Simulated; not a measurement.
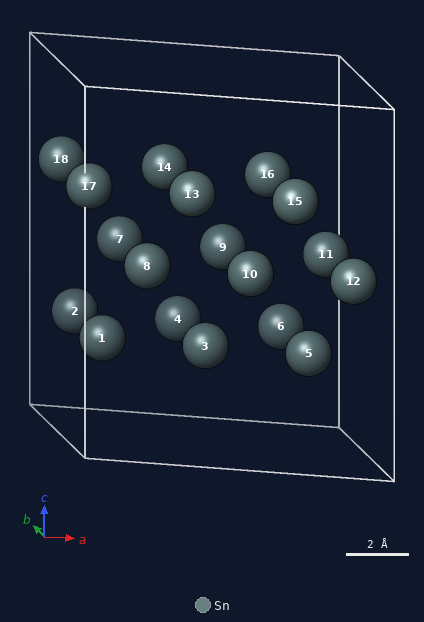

*The input geometry (spheres-only view of the cell of the calculation, with the vacuum cut short, seen slightly off an axis; atoms are numbered from 1 in the order of the input). An atom can appear more than once, as a periodic image.*

Sn: geometry relaxation (part 1 of 3)

System: Sn (slab, 18 atoms in the cell).
Method: DFT PBE, scalar-relativistic, plane waves, PAW, no spin polarisation.

The structure derives from an entry of the Crystallography Open Database. The input holds or restrains some coordinates. It belongs to a series of runs on one base structure; here: clean slab, lower planes held. Figures and captions count atoms from 1; the log counts them from 0 in places.

Input file:
```yaml
crystal:
  lattice:
    - [10.4432471425, 0.0, 0.0]
    - [-3.4810823808, 5.7835830949, 0.0]
    - [0.0, 0.0, 21.559837203]
  atoms:
    - { symbol: Sn, position: [0.1207572984, 0.3622718951, 0.3710603157] }
    - { symbol: Sn, position: [0.1207572984, 0.8622718951, 0.3710603157] }
    - { symbol: Sn, position: [0.4540906317, 0.3622718951, 0.3710603157] }
    - { symbol: Sn, position: [0.4540906317, 0.8622718951, 0.3710603157] }
    - { symbol: Sn, position: [0.787423965, 0.3622718951, 0.3710603157] }
    - { symbol: Sn, position: [0.787423965, 0.8622718951, 0.3710603157] }
    - { symbol: Sn, position: [0.2415145967, 0.7245437902, 0.5] }
    - { symbol: Sn, position: [0.2415145967, 0.2245437902, 0.5] }
    - { symbol: Sn, position: [0.5748479301, 0.7245437902, 0.5] }
    - { symbol: Sn, position: [0.5748479301, 0.2245437902, 0.5] }
    - { symbol: Sn, position: [0.9081812634, 0.7245437902, 0.5] }
    - { symbol: Sn, position: [0.9081812634, 0.2245437902, 0.5] }
    - { symbol: Sn, position: [0.3622718951, 0.0868156853, 0.6289396843] }
    - { symbol: Sn, position: [0.3622718951, 0.5868156853, 0.6289396843] }
    - { symbol: Sn, position: [0.6956052284, 0.0868156853, 0.6289396843] }
    - { symbol: Sn, position: [0.6956052284, 0.5868156853, 0.6289396843] }
    - { symbol: Sn, position: [0.0289385618, 0.0868156853, 0.6289396843] }
    - { symbol: Sn, position: [0.0289385618, 0.5868156853, 0.6289396843] }
basis:
  ecutwfc: 420
kpoints:
  mp_grid: { grid: [2, 3, 1] }
hamiltonian:
  xc: pbe
scf:
  occupations: { method: gaussian, width: 0.1 }
output:
  forces: true
  eigenvalues: true
  write_density: true
  write_potential: true
  elf: true
  volumetric_format: npy
relax:
  adjacent_minimum: "off"
  f_tol: 0.03
  max_steps: 70
  constraints: [{ sites: [0, 1, 2, 3, 4, 5] }]
efield:
  axis: 3
  dipole_correction: true
  ramp_width: 0.04
```

Machine: 4 threads of Intel Xeon @ 2.90GHz (Ice Lake), 16 GiB of memory available, shared host.

Command:
```bash
dft run input.yaml --threads 4 --pin off --max-ram 12288MiB --backend cpu --events-out ev --progress --plain --runs-dir out
```

Output:
```
Engine: dft, x86_64-unknown-linux-gnu
Pseudopotentials: kind: paw
Pseudopotential: Sn, paw, valence charge 14, recommended cutoff 420 eV (normal), Sn.paw
Functional definition: PBE
  parameter kappa = 0.804
  parameter beta = 0.06672455060314922
  exchange = pbe_x(kappa = kappa, mu = beta*pi^2/3)
  correlation = pbe_c(beta = beta)
Crystal: 18 atoms, lattice volume = 1302.201 Å³
Basis set: ecut = 420 eV, 25425 PW (Γ), exchange–correlation on 144×96×300 points (8 copies of the dense FFT grid, shifted against one another)
Bands: 152, of which v1, the nominal top of the filled ones, is band 126 counted from 1 (125 counted from 0)
Symmetry: 6 space group operations
k-points: 4 of 6 (time reversal used)
Non-local potential: Sn, projectors of the file, l = 0: 2, l = 1: 2, l = 2: 2, l = 3: 2
PAW form: soft (Blöchl's): semilocal exchange-correlation on the pseudo side does not see the compensation charge
PAW one-centre angular grid: Sn, 590 points (default); XC on 64 Gauss nodes
Initial density: superposition of atomic densities (neutral atoms: chi_scale 0, normalization atom), corrected by the library's trained network
Initial wavefunctions: pseudopotential atomic-orbital guess
Functional: x = pbe(κ = 0.804, μ = 0.2195149727645171), c = pbe(β = 0.06672455060314922)
SCF iter   1: F=—  HF=-108431.829577 eV  |F-HF|=—  |Δ(HF+E_count)|=         —  Δρ=1.47e-3  dr2=7.91e-2  ethr=1.77e-3  p=0.000 e·Å  D=7.52e-14 V/Å  ΔV_dip=-0.00 eV  dr2_dipole=1.19e-7  V_vac-E_F(+/−)=4.15/4.15 eV  ⟨swp⟩=7.8  Hψ=2377  notcnv=0  defer=5
efield: sawtooth ramp at fractional position 0.9800 (placed from the atoms, in the widest stretch of the axis that holds none; the zero of the levels goes with the place), width 0.0400; the density the first Hamiltonian is built on has a dipole p = 0.000 e·Å; the dipole correction subtracts the counter field D = 7.52e-14 V/Å, which shifts the + side's vacuum level by -0.00 eV against the − side's; the planar-averaged density in the ramp window peaks in size at 2.9e-5 e/Å³
preconditioner: auto → LDOS  [metal: Δε(μ)=0.060 eV  Ē_g=18.605 eV  σ=0.100 eV  W_gap=0.32  n_scr=188 (ndim 8)  ℏωp=16.3 eV  f_vac=0.550  D(μ)=24.05/eV (n_scr^D=130)  β→1.0]
SCF iter   2: F=—  HF=-108431.807936 eV  |F-HF|=—  |Δ(HF+E_count)|=   2.16e-2  Δρ=7.48e-4  dr2=5.68e-3  ethr=3.14e-5  p=-0.000 e·Å  D=-7.06e-6 V/Å  ΔV_dip=0.00 eV  dr2_dipole=3.06e-8  V_vac-E_F(+/−)=4.10/4.10 eV  ⟨swp⟩=3.5  Hψ=1268  notcnv=0  defer=16
SCF iter   3: F=—  HF=-108431.808809 eV  |F-HF|=—  |Δ(HF+E_count)|=   8.73e-4  Δρ=4.30e-4  dr2=4.66e-3  ethr=2.25e-6  p=-0.000 e·Å  D=-7.09e-6 V/Å  ΔV_dip=0.00 eV  dr2_dipole=1.36e-7  V_vac-E_F(+/−)=4.10/4.10 eV  ⟨swp⟩=2.0  Hψ=1041  notcnv=0  defer=16
SCF iter   4: F=—  HF=-108431.807574 eV  |F-HF|=—  |Δ(HF+E_count)|=   1.23e-3  Δρ=7.12e-5  dr2=8.21e-5  ethr=1.85e-6  p=-0.000 e·Å  D=-6.38e-6 V/Å  ΔV_dip=0.00 eV  dr2_dipole=2.76e-9  V_vac-E_F(+/−)=4.10/4.10 eV  ⟨swp⟩=2.0  Hψ=1041  notcnv=0  defer=16
SCF iter   5: F=—  HF=-108431.807607 eV  |F-HF|=—  |Δ(HF+E_count)|=   3.25e-5  Δρ=3.83e-5  dr2=3.77e-5  ethr=3.26e-8  p=-0.000 e·Å  D=-3.88e-6 V/Å  ΔV_dip=0.00 eV  dr2_dipole=3.12e-9  V_vac-E_F(+/−)=4.10/4.10 eV  ⟨swp⟩=2.8  Hψ=1074  notcnv=0  defer=16
SCF iter   6: F=-108431.807603 eV  HF=-108431.807602 eV  |F-HF|=1.22e-6  |Δ(HF+E_count)|=   4.80e-6  Δρ=6.16e-6  dr2=1.04e-6  ethr=8.93e-9  p=-0.000 e·Å  D=-3.06e-6 V/Å  ΔV_dip=0.00 eV  dr2_dipole=1.24e-9  V_vac-E_F(+/−)=4.10/4.10 eV  ⟨swp⟩=21.2  Hψ=6638  notcnv=0
SCF 1 converged in 6 iterations: F = -108431.807603 eV  dr2 = 1.04e-6
  greatest PAW one-centre occupation: 0.991 electrons in one spin orbital (limit 2), on the Sn atom at site 11 (counted from 0), in its partial waves of l = 2
relax step   1: F+E_penalty+E_count = -108431.80760336 eV  Δ(F+E_penalty+E_count) = +0.000e0 eV  max|allowed force component| = 2.522e-1 eV/Å  Δτ_max = 0.0000 Å  (6 SCF iters, dr2 threshold 2.25e-5 eV, accepted)
Initial density: handed on by an earlier stage of this run
Initial wavefunctions: those handed on with the density
iter 1 solved again at ethr=1.02e-4 eV; its pass at ethr=3.10e-3 eV (dr2=2.58e-1 eV) is discarded
SCF iter   1: F=—  HF=-108432.203547 eV  |F-HF|=—  |Δ(HF+E_count)|=         —  Δρ=2.19e-3  dr2=2.60e-1  ethr=1.02e-4  p=-0.000 e·Å  D=-3.00e-6 V/Å  ΔV_dip=0.00 eV  dr2_dipole=1.03e-2  V_vac-E_F(+/−)=3.98/3.98 eV  ⟨swp⟩=1.8  Hψ=2111  notcnv=0  defer=63
efield: sawtooth ramp at fractional position 0.9800 (handed on by an earlier solve), width 0.0400; the density the first Hamiltonian is built on has a dipole p = -0.000 e·Å; the dipole correction subtracts the counter field D = -3.00e-6 V/Å, which shifts the + side's vacuum level by +0.00 eV against the − side's; the planar-averaged density in the ramp window peaks in size at 2.1e-7 e/Å³
preconditioner: auto → LDOS  [insulator: Δε(μ)=0.323 eV  Ē_g=18.708 eV  σ=0.100 eV  W_gap=0.77  n_scr=188 (ndim 8)  ℏωp=16.3 eV  f_vac=0.559  D(μ)=6.56/eV (n_scr^D=18)  ε∞_Penn≈1.8  β→1.0]
SCF iter   2: F=—  HF=-108432.181632 eV  |F-HF|=—  |Δ(HF+E_count)|=   2.19e-2  Δρ=8.40e-4  dr2=6.27e-2  ethr=1.02e-4  p=-0.007 e·Å  D=-9.09e-4 V/Å  ΔV_dip=0.02 eV  dr2_dipole=6.39e-3  V_vac-E_F(+/−)=3.91/3.89 eV  ⟨swp⟩=2.0  Hψ=658  notcnv=0  defer=63
SCF iter   3: F=—  HF=-108432.176840 eV  |F-HF|=—  |Δ(HF+E_count)|=   4.79e-3  Δρ=4.05e-4  dr2=1.98e-2  ethr=2.49e-5  p=-0.006 e·Å  D=-8.69e-4 V/Å  ΔV_dip=0.02 eV  dr2_dipole=5.91e-4  V_vac-E_F(+/−)=3.89/3.87 eV  ⟨swp⟩=2.8  Hψ=956  notcnv=0  defer=63
SCF iter   4: F=—  HF=-108432.174817 eV  |F-HF|=—  |Δ(HF+E_count)|=   2.02e-3  Δρ=1.25e-4  dr2=3.25e-3  ethr=7.86e-6  p=-0.006 e·Å  D=-8.68e-4 V/Å  ΔV_dip=0.02 eV  dr2_dipole=2.71e-4  V_vac-E_F(+/−)=3.87/3.85 eV  ⟨swp⟩=1.8  Hψ=648  notcnv=0  defer=62
SCF iter   5: F=—  HF=-108432.174426 eV  |F-HF|=—  |Δ(HF+E_count)|=   3.91e-4  Δρ=5.80e-5  dr2=3.75e-4  ethr=1.29e-6  p=-0.005 e·Å  D=-7.39e-4 V/Å  ΔV_dip=0.02 eV  dr2_dipole=3.92e-5  V_vac-E_F(+/−)=3.86/3.84 eV  ⟨swp⟩=2.0  Hψ=664  notcnv=0  defer=62
SCF iter   6: F=—  HF=-108432.174394 eV  |F-HF|=—  |Δ(HF+E_count)|=   3.17e-5  Δρ=3.87e-5  dr2=7.98e-5  ethr=1.49e-7  p=-0.005 e·Å  D=-6.32e-4 V/Å  ΔV_dip=0.01 eV  dr2_dipole=4.68e-6  V_vac-E_F(+/−)=3.85/3.83 eV  ⟨swp⟩=3.0  Hψ=1157  notcnv=0  defer=62
SCF iter   7: F=—  HF=-108432.174383 eV  |F-HF|=—  |Δ(HF+E_count)|=   1.08e-5  Δρ=8.56e-6  dr2=4.82e-6  ethr=3.17e-8  p=-0.004 e·Å  D=-5.48e-4 V/Å  ΔV_dip=0.01 eV  dr2_dipole=2.20e-7  V_vac-E_F(+/−)=3.84/3.83 eV  ⟨swp⟩=2.8  Hψ=1068  notcnv=0  defer=62
SCF iter   8: F=-108432.174384 eV  HF=-108432.174384 eV  |F-HF|=6.07e-8  |Δ(HF+E_count)|=   9.47e-7  Δρ=2.15e-6  dr2=1.80e-7  ethr=1.58e-9  p=-0.003 e·Å  D=-4.76e-4 V/Å  ΔV_dip=0.01 eV  dr2_dipole=8.84e-8  V_vac-E_F(+/−)=3.84/3.83 eV  ⟨swp⟩=20.2  Hψ=5519  notcnv=0
SCF 2 converged in 8 iterations: F = -108432.174384 eV  dr2 = 1.80e-7
[... from here on the iterations of each SCF are left out, up to the last one ...]
relax step   2: F+E_penalty+E_count = -108432.17438429 eV  Δ(F+E_penalty+E_count) = -3.668e-1 eV  max|allowed force component| = 2.867e-1 eV/Å  Δτ_max = 0.1943 Å  (8 SCF iters, dr2 threshold 3.98e-6 eV, accepted)
efield: sawtooth ramp at fractional position 0.9800 (handed on by an earlier solve), width 0.0400; the density the first Hamiltonian is built on has a dipole p = -0.003 e·Å; the dipole correction subtracts the counter field D = -4.76e-4 V/Å, which shifts the + side's vacuum level by +0.01 eV against the − side's; the planar-averaged density in the ramp window peaks in size at 2.3e-7 e/Å³
preconditioner: auto → LDOS  [insulator: Δε(μ)=0.259 eV  Ē_g=18.772 eV  σ=0.100 eV  W_gap=0.81  n_scr=188 (ndim 8)  ℏωp=16.3 eV  f_vac=0.570  D(μ)=7.50/eV (n_scr^D=22)  ε∞_Penn≈1.8  β→1.0]
SCF 3 converged in 6 iterations: F = -108432.409670 eV  dr2 = 2.38e-6
relax step   3: F+E_penalty+E_count = -108432.40967025 eV  Δ(F+E_penalty+E_count) = -2.353e-1 eV  max|allowed force component| = 1.059e-1 eV/Å  Δτ_max = 0.1975 Å  (6 SCF iters, dr2 threshold 5.14e-6 eV, accepted)
efield: sawtooth ramp at fractional position 0.9800 (handed on by an earlier solve), width 0.0400; the density the first Hamiltonian is built on has a dipole p = -0.015 e·Å; the dipole correction subtracts the counter field D = -2.06e-3 V/Å, which shifts the + side's vacuum level by +0.04 eV against the − side's; the planar-averaged density in the ramp window peaks in size at 2.0e-7 e/Å³
preconditioner: auto → LDOS  [insulator: Δε(μ)=0.470 eV  Ē_g=18.833 eV  σ=0.100 eV  W_gap=0.58  n_scr=188 (ndim 8)  ℏωp=16.3 eV  f_vac=0.578  D(μ)=10.61/eV (n_scr^D=38)  ε∞_Penn≈1.8  β→1.0]
SCF 4 converged in 6 iterations: F = -108432.525888 eV  dr2 = 1.16e-6
relax step   4: F+E_penalty+E_count = -108432.52588756 eV  Δ(F+E_penalty+E_count) = -1.162e-1 eV  max|allowed force component| = 4.878e-2 eV/Å  Δτ_max = 0.1895 Å  (6 SCF iters, dr2 threshold 1.53e-6 eV, accepted)
efield: sawtooth ramp at fractional position 0.9800 (handed on by an earlier solve), width 0.0400; the density the first Hamiltonian is built on has a dipole p = -0.001 e·Å; the dipole correction subtracts the counter field D = -1.08e-4 V/Å, which shifts the + side's vacuum level by +0.00 eV against the − side's; the planar-averaged density in the ramp window peaks in size at 7.1e-8 e/Å³
preconditioner: auto → LDOS  [insulator: Δε(μ)=0.366 eV  Ē_g=18.856 eV  σ=0.100 eV  W_gap=0.51  n_scr=188 (ndim 8)  ℏωp=16.3 eV  f_vac=0.582  D(μ)=9.81/eV (n_scr^D=38)  ε∞_Penn≈1.8  β→1.0]
SCF 5 converged in 7 iterations: F = -108432.526600 eV  dr2 = 7.02e-8
relax step   5: F+E_penalty+E_count = -108432.52659978 eV  Δ(F+E_penalty+E_count) = -7.122e-4 eV  max|allowed force component| = 7.843e-2 eV/Å  Δτ_max = 0.1128 Å  (7 SCF iters, accepted)
efield: sawtooth ramp at fractional position 0.9800 (handed on by an earlier solve), width 0.0400; the density the first Hamiltonian is built on has a dipole p = 0.000 e·Å; the dipole correction subtracts the counter field D = 2.72e-5 V/Å, which shifts the + side's vacuum level by -0.00 eV against the − side's; the planar-averaged density in the ramp window peaks in size at 3.8e-8 e/Å³
preconditioner: auto → LDOS  [insulator: Δε(μ)=0.458 eV  Ē_g=18.820 eV  σ=0.100 eV  W_gap=0.54  n_scr=188 (ndim 8)  ℏωp=16.3 eV  f_vac=0.579  D(μ)=10.25/eV (n_scr^D=38)  ε∞_Penn≈1.8  β→1.0]
SCF 6 converged in 6 iterations: F = -108432.534636 eV  dr2 = 3.04e-7
relax step   6: F+E_penalty+E_count = -108432.53463600 eV  Δ(F+E_penalty+E_count) = -8.036e-3 eV  max|allowed force component| = 3.373e-2 eV/Å  Δτ_max = 0.0601 Å  (6 SCF iters, dr2 threshold 1.30e-6 eV, accepted)
SCF iter   1: F=—  HF=-108432.536610 eV  |F-HF|=—  |Δ(HF+E_count)|=         —  Δρ=2.28e-4  dr2=8.70e-4  ethr=2.97e-6  p=0.000 e·Å  D=4.69e-5 V/Å  ΔV_dip=-0.00 eV  dr2_dipole=2.04e-4  V_vac-E_F(+/−)=3.70/3.70 eV  ⟨swp⟩=3.0  Hψ=1333  notcnv=0  defer=67
efield: sawtooth ramp at fractional position 0.9800 (handed on by an earlier solve), width 0.0400; the density the first Hamiltonian is built on has a dipole p = 0.000 e·Å; the dipole correction subtracts the counter field D = 4.69e-5 V/Å, which shifts the + side's vacuum level by -0.00 eV against the − side's; the planar-averaged density in the ramp window peaks in size at 6.4e-8 e/Å³
preconditioner: auto → LDOS  [insulator: Δε(μ)=0.452 eV  Ē_g=18.833 eV  σ=0.100 eV  W_gap=0.53  n_scr=188 (ndim 8)  ℏωp=16.3 eV  f_vac=0.580  D(μ)=10.01/eV (n_scr^D=38)  ε∞_Penn≈1.8  β→1.0]
SCF iter   2: F=—  HF=-108432.536588 eV  |F-HF|=—  |Δ(HF+E_count)|=   2.18e-5  Δρ=5.24e-5  dr2=1.26e-4  ethr=3.45e-7  p=0.003 e·Å  D=4.20e-4 V/Å  ΔV_dip=-0.01 eV  dr2_dipole=2.00e-5  V_vac-E_F(+/−)=3.70/3.71 eV  ⟨swp⟩=2.2  Hψ=926  notcnv=0  defer=67
SCF iter   3: F=—  HF=-108432.536614 eV  |F-HF|=—  |Δ(HF+E_count)|=   2.53e-5  Δρ=4.45e-5  dr2=1.66e-4  ethr=4.98e-8  p=-0.002 e·Å  D=-2.66e-4 V/Å  ΔV_dip=0.01 eV  dr2_dipole=7.72e-5  V_vac-E_F(+/−)=3.70/3.70 eV  ⟨swp⟩=2.0  Hψ=1047  notcnv=0  defer=67
SCF iter   4: F=—  HF=-108432.536591 eV  |F-HF|=—  |Δ(HF+E_count)|=   2.21e-5  Δρ=8.73e-6  dr2=1.29e-6  ethr=4.98e-8  p=0.000 e·Å  D=3.36e-5 V/Å  ΔV_dip=-0.00 eV  dr2_dipole=4.61e-7  V_vac-E_F(+/−)=3.70/3.70 eV  ⟨swp⟩=3.0  Hψ=1043  notcnv=0  defer=67
SCF iter   5: F=—  HF=-108432.536502 eV  |F-HF|=—  |Δ(HF+E_count)|=   8.94e-5  Δρ=3.02e-6  dr2=6.88e-7  ethr=5.13e-10  p=-0.000 e·Å  D=-2.82e-6 V/Å  ΔV_dip=0.00 eV  dr2_dipole=2.18e-7  V_vac-E_F(+/−)=3.70/3.70 eV  ⟨swp⟩=2.8  Hψ=1071  notcnv=0  defer=67
SCF iter   6: F=-108432.536502 eV  HF=-108432.536502 eV  |F-HF|=4.66e-8  |Δ(HF+E_count)|=   1.12e-7  Δρ=1.57e-6  dr2=9.43e-8  ethr=3.97e-11  p=0.000 e·Å  D=3.07e-6 V/Å  ΔV_dip=-0.00 eV  dr2_dipole=2.33e-8  V_vac-E_F(+/−)=3.70/3.70 eV  ⟨swp⟩=16.5  Hψ=5092  notcnv=0
SCF 7 converged in 6 iterations: F = -108432.536502 eV  dr2 = 9.43e-8
relax step   7: F+E_penalty+E_count = -108432.53650215 eV  Δ(F+E_penalty+E_count) = -1.866e-3 eV  max|allowed force component| = 1.546e-3 eV/Å  Δτ_max = 0.0178 Å  (6 SCF iters, accepted)
```

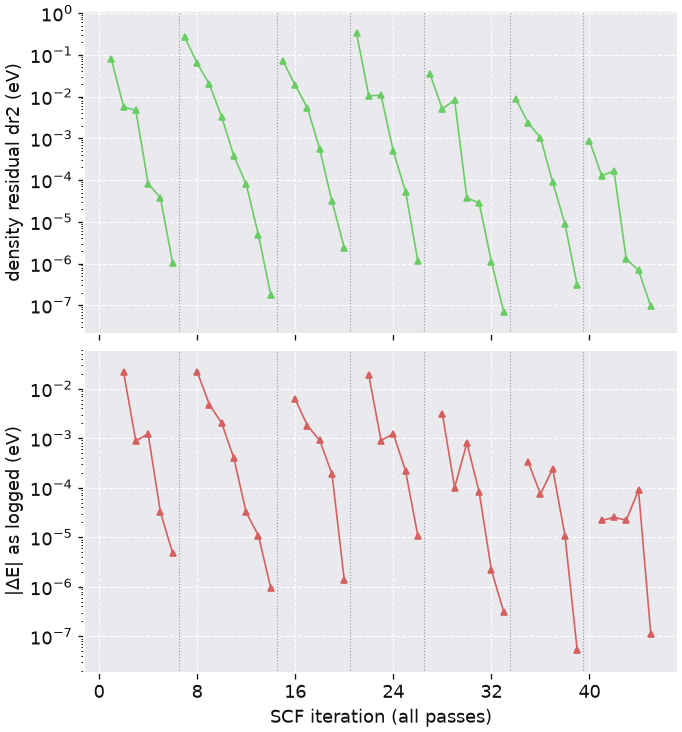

*Convergence of the self-consistent field: density residual dr2 and size of the energy change against the SCF iteration. The dotted lines part the SCF passes of the relaxation: geometry steps, rejected trials and re-solves on a re-selected basis.*

The 7 passes take 6 to 8 iterations each, 45 in all.

Cost: the PBE relaxation behind this (18 atoms in its input) took 2 min on 4 threads of Intel Xeon Platinum 8375C (Ice Lake). The machine was shared, and the program was a development build.
